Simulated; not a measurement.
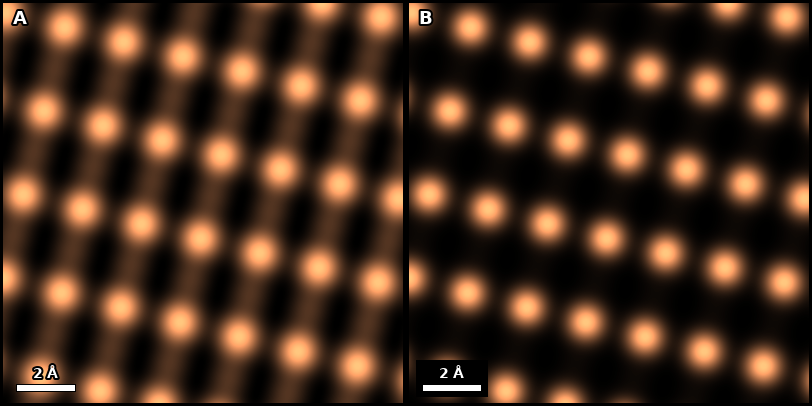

Two simulated images of the same area of AlIr (Pm-3m, No. 221) along [110], with a probe of 1.04 Å. One is incoherent Z contrast (Z^1.8 per atom), the other the projected potential of neutral atoms blurred by the probe (iDPC-like, thin sample). Brightness is counted from the darkest point of the image. Structure used: coordinates from a relaxation with the program, DFT PBE, scalar-relativistic, plane waves, PAW.

Which panel is which, and how can one tell?

B is the Z-contrast image and A the potential image. The columns of 1 Al per repeat reach about 4 % of the brightest peak (1 Ir) in B but about 26 % in A, mainly since the potential grows much more slowly with atomic number. The Al columns show clearly in A alone.

Cost: a run of the PBE cell relaxation behind this (2 atoms in its input) needed 6 s of wall time on 2 threads of Intel Xeon Platinum 8559C (Emerald Rapids), with a peak memory of 0.48 GiB. The host was shared with other jobs. The program was a development build.
